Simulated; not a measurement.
Take the following structure.

```
Cr Ag O
1.0
     3.05136    0.00000    0.00000
    -1.52568    2.64255    0.00000
     0.00000    0.00000   18.59936
Cr Ag O
3 3 6
Direct
  0.66667 0.33333 0.83333
  0.33333 0.66667 0.16667
  0.00000 0.00000 0.50000
  0.00000 0.00000 0.00000
  0.66667 0.33333 0.33333
  0.33333 0.66667 0.66667
  0.33333 0.66667 0.78002
  0.00000 0.00000 0.88665
  0.00000 0.00000 0.11335
  0.66667 0.33333 0.21998
  0.66667 0.33333 0.44668
  0.33333 0.66667 0.55332
```

### Summarise the structure in words.

The stoichiometry is CrAgO₂. The atoms follow space group R-3m (No. 166); the Bravais lattice is rhombohedral (trigonal R). Prototype: delafossite (3R) type. Cell content 3 Cr, 3 Ag, 6 O; Z = 3. Each Cr has six O in a distorted octahedral arrangement at 2.02 Å. Ag is linked to two O in a linear arrangement at 2.11 Å. The neighbours of O are three Cr and one Ag in a distorted tetrahedral arrangement (2.02 Å to Cr, 2.11 Å to Ag). Some metal-metal contacts may not be counted. The bonds build a three-dimensional framework.

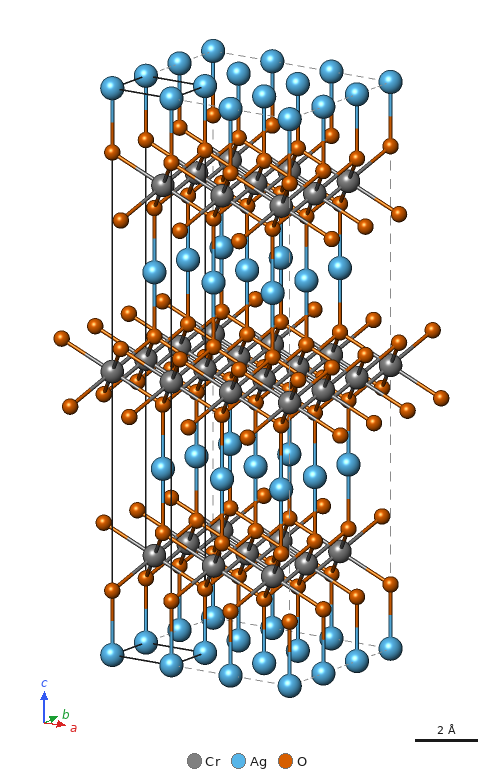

The figure gives a ball-and-stick picture of the atoms, viewed slightly off an axis. One conventional unit cell is drawn solid; the view covers 3×3×1 cells. A few atoms beyond the faces are included. Colours: chromium grey, silver blue, oxygen orange.

Starting structure: a structure as deposited in the Crystallography Open Database. Earlier steps of the study, as a rule a relaxation of our own, may have changed the cell and positions, so they can lie some per cent off the listed ones. The program was used for an electronic-structure calculation on it.

The PBE+U single point behind this (8 atoms in its input) took 12 s on 4 threads of Arm Neoverse V1, with a peak memory of 0.94 GiB. Launch command: `dft run input.yaml --threads 4 --pin off --max-ram 7168MiB --backend cpu --events-out ev --progress --plain --runs-dir out`. The host was shared with other jobs. The program was a development build.
